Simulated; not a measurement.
# Nudged elastic band of Al (part 1 of 3)

System: Al (slab, 17 atoms in the cell).
Method: DFT PBE+D3(BJ), scalar-relativistic, plane waves, PAW, no spin polarisation.

The structure derives from an entry of the Crystallography Open Database. The input holds or restrains some coordinates. It belongs to a series of runs on one base structure; here: climbing-image band for a hop of Al.

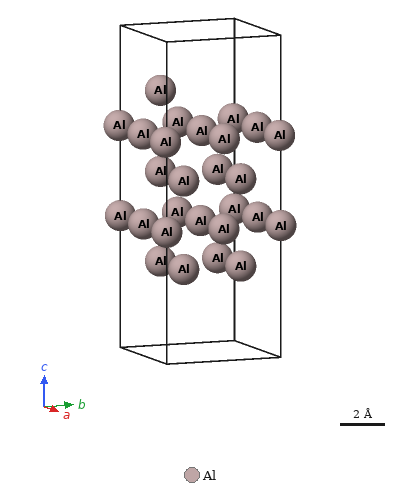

Figure 1. The input geometry (spheres-only view of the cell of the calculation, with the vacuum cut short, seen slightly off an axis). An atom can appear more than once, as a periodic image.

**Input file**
```yaml
crystal:
  lattice:
    - [5.6324246406, 0.0, 0.0]
    - [0.0, 5.6324246406, 0.0]
    - [0.0, 0.0, 24.9740884869]
  atoms:
    - { symbol: Al, position: [0.25, 0.25, 0.3403527622] }
    - { symbol: Al, position: [0.25, 0.75, 0.3403527622] }
    - { symbol: Al, position: [0.75, 0.25, 0.3403527622] }
    - { symbol: Al, position: [0.75, 0.75, 0.3403527622] }
    - { symbol: Al, position: [0.5, 0.5, 0.4200899198] }
    - { symbol: Al, position: [0.5, 0.0, 0.4200899198] }
    - { symbol: Al, position: [0.0, 0.5, 0.4200899198] }
    - { symbol: Al, position: [0.0, 0.0, 0.4200899198] }
    - { symbol: Al, position: [0.7495297271, 0.7500095938, 0.5020443927] }
    - { symbol: Al, position: [0.7494166207, 0.2500244688, 0.5040259143] }
    - { symbol: Al, position: [0.2493609105, 0.7499986927, 0.5040372708] }
    - { symbol: Al, position: [0.2493292046, 0.2499983179, 0.5064857495] }
    - { symbol: Al, position: [-0.0086269062, -0.0077653372, 0.5868332509] }
    - { symbol: Al, position: [-0.0084539253, 0.5079072029, 0.5868284522] }
    - { symbol: Al, position: [0.5068253203, -0.0077096423, 0.5868250391] }
    - { symbol: Al, position: [0.5070137984, 0.5076207634, 0.5868235805] }
    - { symbol: Al, position: [0.2482138724, 0.2500160702, 0.6565392439] }
basis:
  ecutwfc: 420
kpoints:
  mp_grid: { grid: [5, 5, 1] }
hamiltonian:
  xc: pbe
  dispersion: d3bj
scf:
  occupations: { method: gaussian, width: 0.1 }
output:
  forces: true
efield:
  axis: 3
  dipole_correction: true
  ramp_width: 0.04
neb:
  images: 5
  f_tol: 0.05
  max_iterations: 50
  order_check: false
  constraints: [{ sites: [0, 1, 2, 3, 4, 5, 6, 7] }]
  final_atoms:
    - { symbol: Al, position: [0.25, 0.25, 0.3403527622] }
    - { symbol: Al, position: [0.25, 0.75, 0.3403527622] }
    - { symbol: Al, position: [0.75, 0.25, 0.3403527622] }
    - { symbol: Al, position: [0.75, 0.75, 0.3403527622] }
    - { symbol: Al, position: [0.5, 0.5, 0.4200899198] }
    - { symbol: Al, position: [0.5, 0.0, 0.4200899198] }
    - { symbol: Al, position: [0.0, 0.5, 0.4200899198] }
    - { symbol: Al, position: [0.0, 0.0, 0.4200899198] }
    - { symbol: Al, position: [0.749962819, 0.7500011183, 0.5040335772] }
    - { symbol: Al, position: [0.7499139348, 0.2500007706, 0.5064039389] }
    - { symbol: Al, position: [0.2499762322, 0.7500002087, 0.5021029291] }
    - { symbol: Al, position: [0.24987658, 0.2500003347, 0.5040333943] }
    - { symbol: Al, position: [0.0078568853, -0.0080035904, 0.5868180387] }
    - { symbol: Al, position: [0.0078567801, 0.5080061386, 0.5868178777] }
    - { symbol: Al, position: [0.4918512583, -0.0080007915, 0.5868016274] }
    - { symbol: Al, position: [0.4918511945, 0.5080035048, 0.5868014953] }
    - { symbol: Al, position: [0.7498159734, 0.2500016557, 0.6560975643] }
```

Machine: 4 threads of Intel Xeon @ 2.50GHz (Skylake/Cascade Lake), 32 GiB of memory available, shared host.

Launched with:
```bash
dft run input.yaml --threads 4 --pin off --max-ram 10240MiB --backend cpu --events-out ev --progress --plain --runs-dir out
```

**Log**
```
Warning: neb: disabling space-group detection — the band's intermediate images generally break the endpoint symmetry, so no spatial operation reduces the k-mesh or symmetrises the density, except that a semilocal band can use its path's symmetry ahead of convergence; time reversal is kept, so that k and −k are solved as one point where they differ and the mesh holds both, and exact exchange and, on two spinor components, a DFT+U term hold to it where the run has them: on two components no moment then forms, and a state that bears one, which a typed moment (crystal.atoms[].spin; refused beside efield: under a hybrid functional) reaches, can lie lower, under hf by electronvolts; crystal.symmetry.detect: false (a key that needs symmetry detection or time reversal refuses this as the deck is read) with time_reversal: false beside it drops time reversal too
Warning: between the path's two end points as given, atom 16 moves 2.825 Å, but a periodic copy of its final position lies 2.807 Å from its initial position (atoms with a nearer copy: 1). The path is placed between the positions as given. If the final geometry was wrapped back into the cell, it goes the long way round and its barrier is wrong: give each position of final_atoms that was wrapped, be it another atom's, in the copy that is meant, in a crystal or on a slab the one nearest to the atom's initial position, of atoms alone in their cell the one beside the others as in crystal.atoms, all in one place with crystal.atoms. If the atom really moves that far, or all atoms stand shifted by as much, ignore this warning
Engine: dft, x86_64-unknown-linux-gnu
Pseudopotentials: kind: paw
Pseudopotential: Al, paw, valence charge 3, recommended cutoff 420 eV (normal), Al.paw
Functional definition: PBE
  parameter kappa = 0.804
  parameter beta = 0.06672455060314922
  exchange = pbe_x(kappa = kappa, mu = beta*pi^2/3)
  correlation = pbe_c(beta = beta)
parallel-image band execution: 2 concurrent image workers
NEB image 0
Crystal: 17 atoms, lattice volume = 792.283 Å³
Basis set: ecut = 420 eV, 15487 PW (Γ), exchange–correlation on 80×80×360 points (8 copies of the dense FFT grid, shifted against one another)
Bands: 43, of which v1, the nominal top of the filled ones, is band 26 counted from 1 (25 counted from 0)
Symmetry: 1 space group operations
k-points: 13 of 25 (time reversal used)
Non-local potential: Al, projectors of the file, l = 0: 2, l = 1: 2, l = 2: 1
PAW form: soft (Blöchl's): semilocal exchange-correlation on the pseudo side does not see the compensation charge
PAW one-centre angular grid: Al, 110 points (default); XC on 64 Gauss nodes
Initial density: superposition of atomic densities (neutral atoms: chi_scale 0, normalization atom), corrected by the library's trained network
Initial wavefunctions: pseudopotential atomic-orbital guess
Functional: x = pbe(κ = 0.804, μ = 0.2195149727645171), c = pbe(β = 0.06672455060314922)
SCF iter   1: F=—  HF=-9137.465524 eV  |F-HF|=—  |Δ(HF+E_count)|=         —  Δρ=1.49e-3  dr2=3.16e-1  ethr=1.77e-3  p=-0.029 e·Å  D=-6.55e-3 V/Å  ΔV_dip=0.16 eV  dr2_dipole=1.43e-1  V_vac-E_F(+/−)=4.30/4.14 eV  ⟨swp⟩=12.5  Hψ=3701  notcnv=0  defer=3
efield: sawtooth ramp at fractional position 0.9784 (set: `efield.ramp_position`, or a place that a band, a saddle search or an elastic batch's reference lends), width 0.0400; the density the first Hamiltonian is built on has a dipole p = -0.029 e·Å; the dipole correction subtracts the counter field D = -6.55e-3 V/Å, which shifts the + side's vacuum level by +0.16 eV against the − side's; the planar-averaged density in the ramp window peaks in size at 5.4e-6 e/Å³
preconditioner: auto → LDOS  [metal: Δε(μ)=0.064 eV  Ē_g=6.225 eV  σ=0.100 eV  W_gap=0.34  n_scr=76 (ndim 8)  ℏωp=9.4 eV  f_vac=0.521  D(μ)=9.30/eV (n_scr^D=38)  β→1.0]
SCF iter   2: F=—  HF=-9137.456172 eV  |F-HF|=—  |Δ(HF+E_count)|=   9.35e-3  Δρ=6.04e-4  dr2=1.88e-2  ethr=6.20e-4  p=-0.000 e·Å  D=-6.34e-5 V/Å  ΔV_dip=0.00 eV  dr2_dipole=7.75e-3  V_vac-E_F(+/−)=4.31/4.31 eV  ⟨swp⟩=1.0  Hψ=663  notcnv=0  defer=14
SCF iter   3: F=—  HF=-9137.457035 eV  |F-HF|=—  |Δ(HF+E_count)|=   8.63e-4  Δρ=2.99e-4  dr2=6.06e-3  ethr=3.69e-5  p=0.003 e·Å  D=7.06e-4 V/Å  ΔV_dip=-0.02 eV  dr2_dipole=1.65e-3  V_vac-E_F(+/−)=4.30/4.32 eV  ⟨swp⟩=2.3  Hψ=720  notcnv=0  defer=14
SCF iter   4: F=—  HF=-9137.456688 eV  |F-HF|=—  |Δ(HF+E_count)|=   3.47e-4  Δρ=9.94e-5  dr2=4.60e-4  ethr=1.19e-5  p=0.004 e·Å  D=9.44e-4 V/Å  ΔV_dip=-0.02 eV  dr2_dipole=1.18e-4  V_vac-E_F(+/−)=4.30/4.32 eV  ⟨swp⟩=2.3  Hψ=680  notcnv=0  defer=14
SCF iter   5: F=—  HF=-9137.456634 eV  |F-HF|=—  |Δ(HF+E_count)|=   5.46e-5  Δρ=3.70e-5  dr2=8.08e-5  ethr=9.03e-7  p=0.005 e·Å  D=1.04e-3 V/Å  ΔV_dip=-0.03 eV  dr2_dipole=1.65e-5  V_vac-E_F(+/−)=4.29/4.32 eV  ⟨swp⟩=2.3  Hψ=765  notcnv=0  defer=14
SCF iter   6: F=—  HF=-9137.457195 eV  |F-HF|=—  |Δ(HF+E_count)|=   5.61e-4  Δρ=1.05e-5  dr2=4.88e-6  ethr=1.59e-7  p=0.005 e·Å  D=1.05e-3 V/Å  ΔV_dip=-0.03 eV  dr2_dipole=1.10e-7  V_vac-E_F(+/−)=4.29/4.32 eV  ⟨swp⟩=1.8  Hψ=546  notcnv=0  defer=14
SCF iter   7: F=—  HF=-9137.457196 eV  |F-HF|=—  |Δ(HF+E_count)|=   7.72e-7  Δρ=2.99e-6  dr2=3.47e-7  ethr=9.56e-9  p=0.005 e·Å  D=1.07e-3 V/Å  ΔV_dip=-0.03 eV  dr2_dipole=1.73e-7  V_vac-E_F(+/−)=4.29/4.32 eV  ⟨swp⟩=2.2  Hψ=682  notcnv=0  defer=14
SCF iter   8: F=-9137.457196 eV  HF=-9137.457196 eV  |F-HF|=1.28e-8  |Δ(HF+E_count)|=   1.58e-7  Δρ=1.03e-6  dr2=3.16e-8  ethr=1.96e-10  p=0.005 e·Å  D=1.09e-3 V/Å  ΔV_dip=-0.03 eV  dr2_dipole=2.48e-13  V_vac-E_F(+/−)=4.29/4.32 eV  ⟨swp⟩=5.0  Hψ=1911  notcnv=0
SCF 1 converged in 8 iterations: F = -9137.457196 eV  dr2 = 3.16e-8
  greatest PAW one-centre occupation: 0.524 electrons in one spin orbital (limit 2), on the Al atom at site 16 (counted from 0), in its partial waves of l = 0
NSCF: frozen V_eff on 13 k-points
NEB image 6
SCF iter   1: F=—  HF=-9137.466015 eV  |F-HF|=—  |Δ(HF+E_count)|=         —  Δρ=1.50e-3  dr2=3.15e-1  ethr=1.77e-3  p=-0.028 e·Å  D=-6.29e-3 V/Å  ΔV_dip=0.16 eV  dr2_dipole=1.43e-1  V_vac-E_F(+/−)=4.29/4.13 eV  ⟨swp⟩=12.7  Hψ=3699  notcnv=0  defer=2
efield: sawtooth ramp at fractional position 0.9784 (set: `efield.ramp_position`, or a place that a band, a saddle search or an elastic batch's reference lends), width 0.0400; the density the first Hamiltonian is built on has a dipole p = -0.028 e·Å; the dipole correction subtracts the counter field D = -6.29e-3 V/Å, which shifts the + side's vacuum level by +0.16 eV against the − side's; the planar-averaged density in the ramp window peaks in size at 5.5e-6 e/Å³
preconditioner: auto → LDOS  [metal: Δε(μ)=0.072 eV  Ē_g=6.227 eV  σ=0.100 eV  W_gap=0.37  n_scr=76 (ndim 8)  ℏωp=9.4 eV  f_vac=0.521  D(μ)=9.04/eV (n_scr^D=38)  β→1.0]
SCF iter   2: F=—  HF=-9137.456256 eV  |F-HF|=—  |Δ(HF+E_count)|=   9.76e-3  Δρ=6.04e-4  dr2=1.66e-2  ethr=6.19e-4  p=0.001 e·Å  D=1.93e-4 V/Å  ΔV_dip=-0.00 eV  dr2_dipole=6.51e-3  V_vac-E_F(+/−)=4.30/4.30 eV  ⟨swp⟩=1.0  Hψ=663  notcnv=0  defer=17
SCF iter   3: F=—  HF=-9137.457151 eV  |F-HF|=—  |Δ(HF+E_count)|=   8.95e-4  Δρ=2.94e-4  dr2=5.76e-3  ethr=3.25e-5  p=0.004 e·Å  D=9.80e-4 V/Å  ΔV_dip=-0.02 eV  dr2_dipole=1.53e-3  V_vac-E_F(+/−)=4.29/4.31 eV  ⟨swp⟩=2.2  Hψ=734  notcnv=0  defer=17
SCF iter   4: F=—  HF=-9137.456802 eV  |F-HF|=—  |Δ(HF+E_count)|=   3.49e-4  Δρ=9.66e-5  dr2=4.33e-4  ethr=1.13e-5  p=0.005 e·Å  D=1.22e-3 V/Å  ΔV_dip=-0.03 eV  dr2_dipole=1.09e-4  V_vac-E_F(+/−)=4.29/4.32 eV  ⟨swp⟩=2.4  Hψ=690  notcnv=0  defer=17
SCF iter   5: F=—  HF=-9137.456751 eV  |F-HF|=—  |Δ(HF+E_count)|=   5.04e-5  Δρ=3.64e-5  dr2=7.40e-5  ethr=8.50e-7  p=0.006 e·Å  D=1.33e-3 V/Å  ΔV_dip=-0.03 eV  dr2_dipole=1.30e-5  V_vac-E_F(+/−)=4.28/4.32 eV  ⟨swp⟩=2.2  Hψ=780  notcnv=0  defer=17
SCF iter   6: F=—  HF=-9137.457301 eV  |F-HF|=—  |Δ(HF+E_count)|=   5.49e-4  Δρ=9.49e-6  dr2=3.59e-6  ethr=1.45e-7  p=0.006 e·Å  D=1.34e-3 V/Å  ΔV_dip=-0.03 eV  dr2_dipole=1.20e-7  V_vac-E_F(+/−)=4.28/4.31 eV  ⟨swp⟩=2.3  Hψ=679  notcnv=0  defer=17
SCF iter   7: F=—  HF=-9137.457301 eV  |F-HF|=—  |Δ(HF+E_count)|=   4.33e-7  Δρ=3.01e-6  dr2=4.53e-7  ethr=7.03e-9  p=0.006 e·Å  D=1.35e-3 V/Å  ΔV_dip=-0.03 eV  dr2_dipole=1.66e-7  V_vac-E_F(+/−)=4.28/4.31 eV  ⟨swp⟩=2.5  Hψ=738  notcnv=0  defer=17
SCF iter   8: F=-9137.457301 eV  HF=-9137.457301 eV  |F-HF|=1.13e-8  |Δ(HF+E_count)|=   1.13e-7  Δρ=1.10e-6  dr2=3.33e-8  ethr=1.96e-10  p=0.006 e·Å  D=1.37e-3 V/Å  ΔV_dip=-0.03 eV  dr2_dipole=7.93e-12  V_vac-E_F(+/−)=4.28/4.31 eV  ⟨swp⟩=5.2  Hψ=1923  notcnv=0
SCF 2 converged in 8 iterations: F = -9137.457301 eV  dr2 = 3.33e-8
[... from here on the iterations of each SCF are left out, up to the last one ...]
NSCF: frozen V_eff on 13 k-points
NEB end point (image 0): max|allowed force component| = 1.971e-2 eV/Å (the criterion of neb.relax_end_points is 1.000e-2)
NEB end point (image 6): max|allowed force component| = 1.618e-2 eV/Å (the criterion of neb.relax_end_points is 1.000e-2)
NEB image 1
efield: sawtooth ramp at fractional position 0.9784 (set: `efield.ramp_position`, or a place that a band, a saddle search or an elastic batch's reference lends), width 0.0400; the density the first Hamiltonian is built on has a dipole p = -0.037 e·Å; the dipole correction subtracts the counter field D = -8.39e-3 V/Å, which shifts the + side's vacuum level by +0.21 eV against the − side's; the planar-averaged density in the ramp window peaks in size at 5.5e-6 e/Å³
preconditioner: auto → LDOS  [metal: Δε(μ)=0.074 eV  Ē_g=6.227 eV  σ=0.100 eV  W_gap=0.40  n_scr=76 (ndim 8)  ℏωp=9.4 eV  f_vac=0.521  D(μ)=9.38/eV (n_scr^D=38)  β→1.0]
SCF 3 converged in 8 iterations: F = -9137.138824 eV  dr2 = 4.91e-8
NEB image 2
efield: sawtooth ramp at fractional position 0.9784 (set: `efield.ramp_position`, or a place that a band, a saddle search or an elastic batch's reference lends), width 0.0400; the density the first Hamiltonian is built on has a dipole p = -0.046 e·Å; the dipole correction subtracts the counter field D = -1.06e-2 V/Å, which shifts the + side's vacuum level by +0.26 eV against the − side's; the planar-averaged density in the ramp window peaks in size at 6.1e-6 e/Å³
preconditioner: auto → LDOS  [metal: Δε(μ)=0.028 eV  Ē_g=6.223 eV  σ=0.100 eV  W_gap=0.16  n_scr=76 (ndim 8)  ℏωp=9.4 eV  f_vac=0.520  D(μ)=9.47/eV (n_scr^D=38)  β→1.0]
SCF 4 converged in 8 iterations: F = -9136.481099 eV  dr2 = 2.38e-8
NEB image 3
efield: sawtooth ramp at fractional position 0.9784 (set: `efield.ramp_position`, or a place that a band, a saddle search or an elastic batch's reference lends), width 0.0400; the density the first Hamiltonian is built on has a dipole p = -0.047 e·Å; the dipole correction subtracts the counter field D = -1.06e-2 V/Å, which shifts the + side's vacuum level by +0.27 eV against the − side's; the planar-averaged density in the ramp window peaks in size at 6.1e-6 e/Å³
preconditioner: auto → LDOS  [metal: Δε(μ)=0.058 eV  Ē_g=6.223 eV  σ=0.100 eV  W_gap=0.32  n_scr=76 (ndim 8)  ℏωp=9.4 eV  f_vac=0.520  D(μ)=9.89/eV (n_scr^D=46)  β→1.0]
SCF 5 converged in 8 iterations: F = -9136.151967 eV  dr2 = 2.36e-8
NEB image 4
efield: sawtooth ramp at fractional position 0.9784 (set: `efield.ramp_position`, or a place that a band, a saddle search or an elastic batch's reference lends), width 0.0400; the density the first Hamiltonian is built on has a dipole p = -0.046 e·Å; the dipole correction subtracts the counter field D = -1.05e-2 V/Å, which shifts the + side's vacuum level by +0.26 eV against the − side's; the planar-averaged density in the ramp window peaks in size at 6.0e-6 e/Å³
preconditioner: auto → LDOS  [metal: Δε(μ)=0.030 eV  Ē_g=6.223 eV  σ=0.100 eV  W_gap=0.16  n_scr=76 (ndim 8)  ℏωp=9.4 eV  f_vac=0.521  D(μ)=9.41/eV (n_scr^D=38)  β→1.0]
SCF 6 converged in 8 iterations: F = -9136.467187 eV  dr2 = 3.09e-8
```

Time and hardware: the PBE+D3(BJ) path search behind this (17 atoms in its input) took 4.4 min (wall time) on 4 threads of Intel Xeon Platinum 8259CL (Skylake/Cascade Lake). The machine was shared, and the program was a development build.
